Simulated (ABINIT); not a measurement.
# Band-structure run, with input and output: MoSe2

MoSe2 (P-3m1, 12 atoms in the cell), computed with Kohn-Sham DFT of a periodic cell, PBEsol, JTH PAW PBE v2.0 (ABINIT 10.8.3).

The structure derives from a Materials Project entry. The run did not end well.

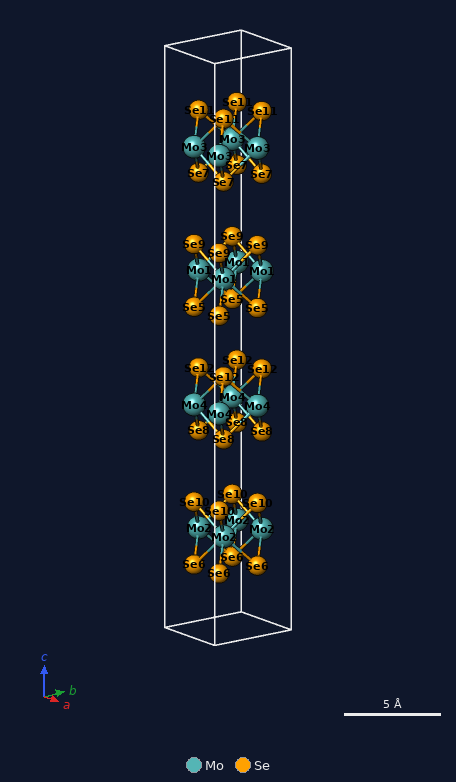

*The structure as given in the input (ball-and-stick view of the 2 × 2 repeat of the cell, with the vacuum cut short, seen slightly off an axis; atoms are numbered from 1 in the order of the input).*

Near neighbours in the crystal (not all of them lie inside the picture): Mo has 6 Se at 2.53 Å; Se has 3 Mo at 2.53 Å.

### Input file
```
ndtset 2

pp_dirpath "./"
pseudos "Mo.GGA_PBE-JTH.xml, Se.GGA_PBE-JTH.xml"

acell 3*1.0 Angstrom
rprim
     3.3211509288     0.0000000000     0.0000000000
    -1.6605754644     2.8762010742     0.0000000000
     0.0000000000     0.0000000000    36.0444960177
ntypat 2
znucl 42 34
natom 12
typat 1 1 1 1 2 2 2 2 2 2 2 2
xcart
    -0.0000000003     3.6234882066     6.4324084606
    -0.0000000003     3.6234882066    48.8690750797
     3.1380328373     1.8117441030    19.2451506939
     3.1380328373     1.8117441030    61.6818173130
     3.1380328373     1.8117441030     3.3059559616
     3.1380328373     1.8117441030    45.7466658411
    -0.0000000003     3.6234882066    16.1183051759
    -0.0000000003     3.6234882066    58.5554574494
     3.1380328373     1.8117441030     9.5587683243
     3.1380328373     1.8117441030    51.9959205978
    -0.0000000003     3.6234882066    22.3675599325
    -0.0000000003     3.6234882066    64.8082698120

ecut 15.0
pawecutdg 30.0
pawxcdev 0

ixc -116133

occopt 3
tsmear 0.00183747

nstep 100

iomode 3
prtwf 0
prteig 0
prtebands 0
enunit 1
prtden1 1

kptopt1 1
ngkpt1 9 9 1
nshiftk1 1
shiftk1 0.0 0.0 0.0
nband1 63
tolvrs1 1.0e-9

iscf2 -2
getden2 1
nband2 69
nbdbuf2 4
tolwfr2 1.0e-11
kptopt2 -7
ndivsm2 8
prteig2 1
prtvol2 -3
kptbounds2
     0.0000000000     0.0000000000     0.0000000000
     0.5000000000     0.0000000000     0.0000000000
     0.3333333333     0.3333333333     0.0000000000
     0.0000000000     0.0000000000     0.0000000000
     0.0000000000     0.0000000000     0.5000000000
     0.5000000000     0.0000000000     0.5000000000
     0.3333333333     0.3333333333     0.5000000000
     0.0000000000     0.0000000000     0.5000000000
```

Hardware: 1 thread of Intel Xeon @ 2.50GHz (Skylake/Cascade Lake), 189 GiB of memory available, shared host.

Launch command:
```bash
abinit run.abi > log 2>&1
```

### Log
```
.Version 10.8.3 of ABINIT
 DATASET    1 : space group P-3 m 1 (#164); Bravais hP (primitive hexag.)
================================================================================
 Values of the parameters that define the memory need for DATASET  1.
     intxc =       0    ionmov =       0      iscf =      17    lmnmax =      18
     lnmax =       6     mgfft =     240  mpssoang =       3    mqgrid =   16795
     natom =      12  nloc_mem =       2    nspden =       1   nspinor =       1
    nsppol =       1      nsym =      12    n1xccc =       1    ntypat =       2
    occopt =       3   xclevel =       2
       mpw =        6553          nfft =      138240          nkpt =          12
 PAW method is used; the additional fine FFT grid is defined by:
   mgfftf=       360    nfftf =    368640
================================================================================
================================================================================

 DATASET    2 : space group P-3 m 1 (#164); Bravais hP (primitive hexag.)
================================================================================
 Values of the parameters that define the memory need for DATASET  2.
     intxc =       0    ionmov =       0      iscf =      -2    lmnmax =      18
     lnmax =       6     mgfft =     240  mpssoang =       3    mqgrid =   16795
     natom =      12  nloc_mem =       2    nspden =       1   nspinor =       1
    nsppol =       1      nsym =      12    n1xccc =       1    ntypat =       2
    occopt =       3   xclevel =       2
       mpw =        6587          nfft =      138240          nkpt =         557
 PAW method is used; the additional fine FFT grid is defined by:
   mgfftf=       360    nfftf =    368640
================================================================================
================================================================================

--------------------------------------------------------------------------------
------------- Echo of variables that govern the present computation ------------
--------------------------------------------------------------------------------
 -outvars: echo values of preprocessed input variables --------
            acell      1.8897261259E+00  1.8897261259E+00  1.8897261259E+00 Bohr
              amu      9.59400000E+01  7.89600000E+01
             ecut      1.50000000E+01 Hartree
           enunit           1
           getden1          0
           getden2          1
             iscf1         17
             iscf2         -2
              ixc     -116133
           jdtset        1    2
           kptopt1          1
           kptopt2         -7
         kptrlatt        9    0    0      0    9    0      0    0    1
          kptrlen1     5.64845911E+01
          kptrlen2     3.00000000E+01
            natom          12
            nband1         63
            nband2         69
           nbdbuf1          0
           nbdbuf2          4
           ndtset           2
           ndivsm1          0
           ndivsm2          8
            ngfft          24      24     240
          ngfftdg          32      32     360
             nkpt1         12
             nkpt2        557
            nstep         100
             nsym          12
           ntypat           2
           occopt           3
        pawecutdg      3.00000000E+01 Hartree
         pawxcdev           0
        prtebands           0
           prteig1          0
           prteig2          1
           prtvol1          0
           prtvol2         -3
            prtwf           0
            rprim      3.3211509288E+00  0.0000000000E+00  0.0000000000E+00
                      -1.6605754644E+00  2.8762010742E+00  0.0000000000E+00
                       0.0000000000E+00  0.0000000000E+00  3.6044496018E+01
           shiftk1     0.00000000E+00  0.00000000E+00  0.00000000E+00
           shiftk2     5.00000000E-01  5.00000000E-01  5.00000000E-01
          spgroup         164
           tolvrs1     1.00000000E-09
           tolvrs2     0.00000000E+00
           tolwfr1     0.00000000E+00
           tolwfr2     1.00000000E-11
           tsmear      1.83747000E-03 Hartree
            typat      1  1  1  1  2  2  2  2  2  2  2  2
           useylm           1
           xangst     -5.6043239175E-10  1.9174673818E+00  3.4038839663E+00
                      -5.6043239175E-10  1.9174673818E+00  2.5860400833E+01
                       1.6605754638E+00  9.5873369043E-01  1.0184095161E+01
                       1.6605754638E+00  9.5873369043E-01  3.2640612027E+01
                       1.6605754638E+00  9.5873369043E-01  1.7494365539E+00
                       1.6605754638E+00  9.5873369043E-01  2.4208093021E+01
                      -5.6043239175E-10  1.9174673818E+00  8.5294397717E+00
                      -5.6043239175E-10  1.9174673818E+00  3.0986213635E+01
                       1.6605754638E+00  9.5873369043E-01  5.0582823581E+00
                       1.6605754638E+00  9.5873369043E-01  2.7515056222E+01
                      -5.6043239175E-10  1.9174673818E+00  1.1836402972E+01
                      -5.6043239175E-10  1.9174673818E+00  3.4295059439E+01
            xcart     -1.0590637325E-09  3.6234882070E+00  6.4324084606E+00
                      -1.0590637325E-09  3.6234882070E+00  4.8869075080E+01
                       3.1380328381E+00  1.8117441026E+00  1.9245150694E+01
                       3.1380328381E+00  1.8117441026E+00  6.1681817313E+01
                       3.1380328381E+00  1.8117441026E+00  3.3059559616E+00
                       3.1380328381E+00  1.8117441026E+00  4.5746665841E+01
                      -1.0590637325E-09  3.6234882070E+00  1.6118305176E+01
                      -1.0590637325E-09  3.6234882070E+00  5.8555457449E+01
                       3.1380328381E+00  1.8117441026E+00  9.5587683243E+00
                       3.1380328381E+00  1.8117441026E+00  5.1995920598E+01
                      -1.0590637325E-09  3.6234882070E+00  2.2367559933E+01
                      -1.0590637325E-09  3.6234882070E+00  6.4808269812E+01
             xred      3.3333333300E-01  6.6666666633E-01  9.4435609936E-02
                       3.3333333300E-01  6.6666666633E-01  7.1745768951E-01
                       6.6666666633E-01  3.3333333299E-01  2.8254230981E-01
                       6.6666666633E-01  3.3333333299E-01  9.0556438939E-01
                       6.6666666633E-01  3.3333333299E-01  4.8535469967E-02
                       6.6666666633E-01  3.3333333299E-01  6.7161690954E-01
                       3.3333333300E-01  6.6666666633E-01  2.3663639984E-01
                       3.3333333300E-01  6.6666666633E-01  8.5966560942E-01
                       6.6666666633E-01  3.3333333299E-01  1.4033438990E-01
                       6.6666666633E-01  3.3333333299E-01  7.6336359948E-01
                       3.3333333300E-01  6.6666666633E-01  3.2838308978E-01
                       3.3333333300E-01  6.6666666633E-01  9.5146452935E-01
            znucl       42.00000   34.00000

================================================================================

 chkinp: Checking input parameters for consistency, jdtset=   1.

 chkinp: Checking input parameters for consistency, jdtset=   2.

================================================================================
== DATASET  1 ==================================================================

--- !DatasetInfo
iteration_state: {dtset: 1, }
dimensions: {natom: 12, nkpt: 12, mband: 63, nsppol: 1, nspinor: 1, nspden: 1, mpw: 6553, }
cutoff_energies: {ecut:  15.0, pawecutdg:  30.0, }
electrons: {nelect:   1.04000000E+02, charge:   0.00000000E+00, occopt:   3.00000000E+00, tsmear:   1.83747000E-03, }
meta: {optdriver: 0, ionmov: 0, optcell: 0, iscf: 17, paral_kgb: 0, }
...

 Real(R)+Recip(G) space primitive vectors, cartesian coordinates (Bohr,Bohr^-1):
 R(1)=  6.2760657  0.0000000  0.0000000  G(1)=  0.1593355  0.0919924  0.0000000
 R(2)= -3.1380328  5.4352323  0.0000000  G(2)=  0.0000000  0.1839848  0.0000000
 R(3)=  0.0000000  0.0000000 68.1142258  G(3)=  0.0000000  0.0000000  0.0146812
 Unit cell volume ucvol=  2.3235040E+03 bohr^3
 Angles (23,13,12)=  9.00000000E+01  9.00000000E+01  1.20000000E+02 degrees

 Coarse grid specifications (used for wave-functions):

 getcut: wavevector=  0.0000  0.0000  0.0000  ngfft=  24  24 240
         ecut(hartree)=     15.000   => boxcut(ratio)=   2.02098

 Fine grid specifications (used for densities):

 getcut: wavevector=  0.0000  0.0000  0.0000  ngfft=  32  32 360
         ecut(hartree)=     30.000   => boxcut(ratio)=   2.06793

--- Pseudopotential description ------------------------------------------------
- pspini: atom type   1  psp file is ./Mo.GGA_PBE-JTH.xml
 Pseudopotential format is: paw10
 basis_size (lnmax)=  6 (lmn_size= 18), orbitals=   0   0   1   1   2   2
 Spheres core radius: rc_sph= 2.20740211
 Shapefunction is SIN type: shapef(r)=[sin(pi*r/rshp)/(pi*r/rshp)]**2
 Radius for shape functions =  1.91008465
 Compensation charge density is not taken into account in XC energy/potential

- pspini: atom type   2  psp file is ./Se.GGA_PBE-JTH.xml
 Pseudopotential format is: paw10
 basis_size (lnmax)=  4 (lmn_size=  8), orbitals=   0   0   1   1
 Spheres core radius: rc_sph= 2.21132333
 Shapefunction is BESSEL type: shapef(r,l)=aa(1,l)*jl(q(1,l)*r)+aa(2,l)*jl(q(2,l)*r)
 Radius for shape functions =  2.00656599
 Compensation charge density is not taken into account in XC energy/potential

   3.74801062E+04                                ecore*ucvol(ha*bohr**3)
--------------------------------------------------------------------------------

================================================================================

--- !BeginCycle
iteration_state: {dtset: 1, }
solver: {iscf: 17, nstep: 100, nline: 4, wfoptalg: 10, }
tolerances: {tolvrs: 1.00E-09, }
...

     iter   Etot(hartree)      deltaE(h)  residm     nres2
 ETOT  1  -351.52603706326    -3.515E+02 1.061E+00 3.008E+01
 ETOT  2  -352.40809408831    -8.821E-01 1.312E-02 1.577E+01
 ETOT  3  -352.33580507301     7.229E-02 8.742E-03 1.686E+00
 ETOT  4  -352.33240984287     3.395E-03 1.915E-03 1.113E-01
 ETOT  5  -352.33157093208     8.389E-04 1.178E-03 3.065E-02
 ETOT  6  -352.33122636005     3.446E-04 7.180E-04 6.645E-03
 ETOT  7  -352.33110050159     1.259E-04 4.832E-04 2.348E-03
 ETOT  8  -352.33105820506     4.230E-05 6.131E-04 1.137E-03
 ETOT  9  -352.33101050776     4.770E-05 2.038E-04 6.549E-04
 ETOT 10  -352.33094550437     6.500E-05 3.336E-04 4.315E-04
 ETOT 11  -352.33090140967     4.409E-05 1.818E-04 3.423E-04
 ETOT 12  -352.33085763583     4.377E-05 2.708E-04 2.675E-04
 ETOT 13  -352.33082006650     3.757E-05 1.893E-04 2.130E-04
 ETOT 14  -352.33080023396     1.983E-05 2.771E-04 1.869E-04
 ETOT 15  -352.33079232760     7.906E-06 1.861E-04 1.759E-04
 ETOT 16  -352.33078491422     7.413E-06 2.584E-04 1.651E-04
 ETOT 17  -352.33076837024     1.654E-05 1.680E-04 1.403E-04
 ETOT 18  -352.33076871275    -3.425E-07 2.145E-04 1.407E-04
 ETOT 19  -352.33076818017     5.326E-07 1.319E-04 1.403E-04
 ETOT 20  -352.33076849490    -3.147E-07 1.606E-04 1.402E-04
 ETOT 21  -352.33076840675     8.815E-08 9.539E-05 1.401E-04
 ETOT 22  -352.33077088627    -2.480E-06 1.113E-04 1.441E-04
 ETOT 23  -352.33076820351     2.683E-06 6.526E-05 1.400E-04
 ETOT 24  -352.33076704317     1.160E-06 1.000E-04 1.384E-04
 ETOT 25  -352.33075664059     1.040E-05 4.375E-05 1.255E-04
 ETOT 26  -352.33076098243    -4.342E-06 8.955E-05 1.280E-04
 ETOT 27  -352.33075723665     3.746E-06 3.422E-05 1.224E-04
 ETOT 28  -352.33074614598     1.109E-05 5.921E-05 1.014E-04
 ETOT 29  -352.33074326893     2.877E-06 2.358E-05 9.564E-05
 ETOT 30  -352.33073477039     8.499E-06 5.212E-05 5.617E-05
 ETOT 31  -352.33075549054    -2.072E-05 2.374E-05 2.056E-05
 ETOT 32  -352.33075449131     9.992E-07 6.360E-05 2.900E-05
 ETOT 33  -352.33075685232    -2.361E-06 2.571E-05 2.191E-05
 ETOT 34  -352.33076216906    -5.317E-06 7.168E-05 1.674E-05
 ETOT 35  -352.33077587216    -1.370E-05 3.099E-05 7.994E-06
 ETOT 36  -352.33078161936    -5.747E-06 8.682E-05 4.633E-06
 ETOT 37  -352.33078149240     1.270E-07 3.319E-05 4.553E-06
 ETOT 38  -352.33078158783    -9.542E-08 8.644E-05 4.760E-06
 ETOT 39  -352.33078323040    -1.643E-06 3.340E-05 3.068E-06
 ETOT 40  -352.33078308976     1.406E-07 8.329E-05 4.957E-06
 ETOT 41  -352.33078352028    -4.305E-07 3.239E-05 3.529E-06
 ETOT 42  -352.33078364828    -1.280E-07 7.549E-05 4.443E-06
 ETOT 43  -352.33078363058     1.770E-08 2.878E-05 3.619E-06
 ETOT 44  -352.33078210959     1.521E-06 7.468E-05 2.168E-06
 ETOT 45  -352.33078312767    -1.018E-06 2.475E-05 4.765E-06
 ETOT 46  -352.33077843814     4.690E-06 7.656E-05 2.654E-06
 ETOT 47  -352.33077842587     1.227E-08 2.339E-05 2.999E-06
 ETOT 48  -352.33077745480     9.711E-07 6.389E-05 3.819E-06
 ETOT 49  -352.33077753323    -7.842E-08 1.870E-05 5.015E-06
 ETOT 50  -352.33077719487     3.384E-07 5.030E-05 4.474E-06
 ETOT 51  -352.33077745998    -2.651E-07 1.445E-05 3.827E-06
 ETOT 52  -352.33077692532     5.347E-07 3.916E-05 3.000E-06
 ETOT 53  -352.33077943751    -2.512E-06 1.064E-05 1.965E-06
 ETOT 54  -352.33078094196    -1.504E-06 2.836E-05 1.100E-06
```

### What the run reported

| quantity | value |
| --- | --- |
| outcome | stopped at the time limit |
| space group (tolerance 0.01 Å) | P-3m1 (164) |
| wall time | 51 min |
| peak memory | 0.34 GiB |

### What went wrong

The run was cut off by its time limit, so the output is incomplete.
